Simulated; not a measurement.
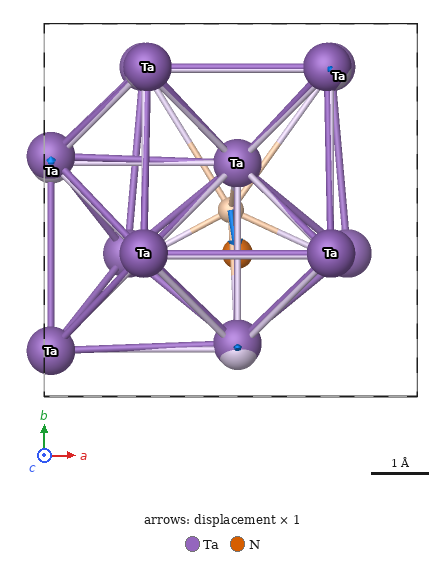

A relaxation of a defect cell of composition Ta₁₆N. The starting structure is drawn faded, the final one solid; blue arrows show the displacements, at their true length.

Style: ball-and-stick. Shown: the cell of the calculation (origin shifted), along the c axis.

Case: N interstitial, charge +0, atoms relaxed.

These are results of DFT PBE, scalar-relativistic, plane waves, PAW, not measurements. Set-up: plane-wave cutoff 420 eV; k-point mesh 4 × 4 × 4; occupations gaussian; smearing width 0.1 eV; mesh shifted by (0.5, 0.5, 0.5); no spin polarisation; atoms relaxed in a fixed cell; force threshold 0.02 eV/Å; at most 60 steps.

> What did the optimiser do to the structure, and how much energy did it gain?

The atom that moves furthest is the N atom (0.78 Å roughly along −b). Largest moves by element: N 0.78 Å, Ta 0.31 Å. The cell doesn't change. Near-neighbour distances that change, for instance: N–Ta 2.933 → 3.714 Å, N–Ta 3.002 → 2.270 Å, N–Ta 2.972 → 2.270 Å, N–Ta 3.069 → 3.714 Å. Among the angles between lasting bonds that change: Ta–N–Ta 127.1° → 180.0°, Ta–N–Ta 125.9° → 90.0°, Ta–N–Ta 149.2° → 180.0°. Over 8 accepted moves (9 points after the start) the energy falls by 3.066 eV per cell of the calculation. The largest force component goes from 8.4 to 0.0085 eV/Å. 1 step only repeated the SCF at the same geometry.

Limits of the set-up: the cell has an odd number of electrons but was run without spin polarisation; the periodic images lie only 6.6 Å apart, so the values are limited by the cell's size.

A run of the PBE relaxation behind this (17 atoms in its input) took 10 min of wall time on 4 threads of Arm Neoverse V1, with a peak memory of 1.5 GiB. Command: `dft run input.yaml --threads 4 --pin off --max-ram 8192MiB --backend cpu --events-out ev --progress --plain --runs-dir out`. The host was shared, so the time is rough. The program was a development build.
